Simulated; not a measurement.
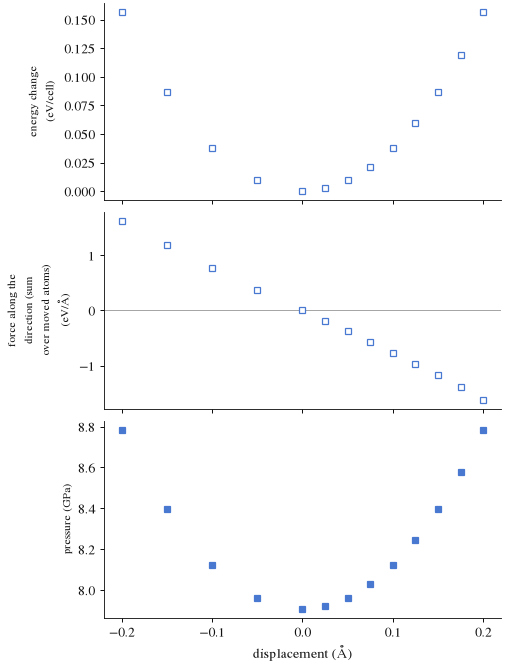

The plot gives the computed energy change, force along the direction (sum over moved atoms) and pressure against displacement for Au, space group Fm-3m (No. 225).

Structure:
```yaml
crystal:
  lattice:
    - [-4.09100, -4.09100, 0.00000]
    - [0.00000, -4.09100, 4.09100]
    - [-4.09100, 0.00000, 4.09100]
  atoms:
    - { symbol: Au, position: [0.50000, 0.00000, 0.00000] }
    - { symbol: Au, position: [0.00000, 0.00000, 0.00000] }
    - { symbol: Au, position: [0.50000, 0.50000, 0.00000] }
    - { symbol: Au, position: [0.00000, 0.50000, 0.00000] }
    - { symbol: Au, position: [0.50000, 0.00000, 0.50000] }
    - { symbol: Au, position: [0.00000, 0.00000, 0.50000] }
    - { symbol: Au, position: [0.50000, 0.50000, 0.50000] }
    - { symbol: Au, position: [0.00000, 0.50000, 0.50000] }
```

Method: one atom of a crystal moved along a line, all else fixed, by plane-wave density functional theory with PAW datasets, free energies less that of the undisturbed cell, pressure positive in compression; scalar-relativistic. Level: PBE, no spin polarisation.

- wave cutoff: 420 eV
- k mesh: 10×10×10
- occupations: Gaussian
- smearing width: 0.15 eV
- k shift: (0, 0, 0) (mesh steps)
- start: as given
- moved atom: 1
- direction: (0.7071, 0.7071, 0) (Cartesian unit vector)

The points at displacement −0.15, −0.05, 0.1 and 0.2 follow from computed ones by symmetry.

Question: Is the given structure stable along this path?

Answer: Yes: the energy rises on both sides of the starting structure, which is therefore a minimum along this path.

Question: What does the force along the direction (sum over moved atoms) do across the range?

Answer: It falls from 1.62 eV/Å at displacement −0.200 Å to −1.62 eV/Å at 0.200 Å, and changes sign near 0.000 Å.

Question: Read off the course of the pressure.

Answer: It goes from 8.785 GPa at displacement −0.200 Å to 8.785 GPa at 0.200 Å, not monotonically, with a low of 7.909 GPa at 0.000 Å.

Keep in mind: reference crystal is not relaxed.

Run times: 9 of the runs behind this (PBE single point; inputs of 8 atoms) took 3.9 s to 1.8 min of wall time each (median 60 s), on 2 threads of AMD EPYC 9R45 (Zen 5) or Intel Xeon Platinum 8259CL (Skylake/Cascade Lake). Launch command: `dft run input.yaml --threads 2 --pin off --max-ram 5120MiB --backend cpu --events-out ev --progress --plain --runs-dir out`. The hosts were shared, so the times are rough. The program was a development build.
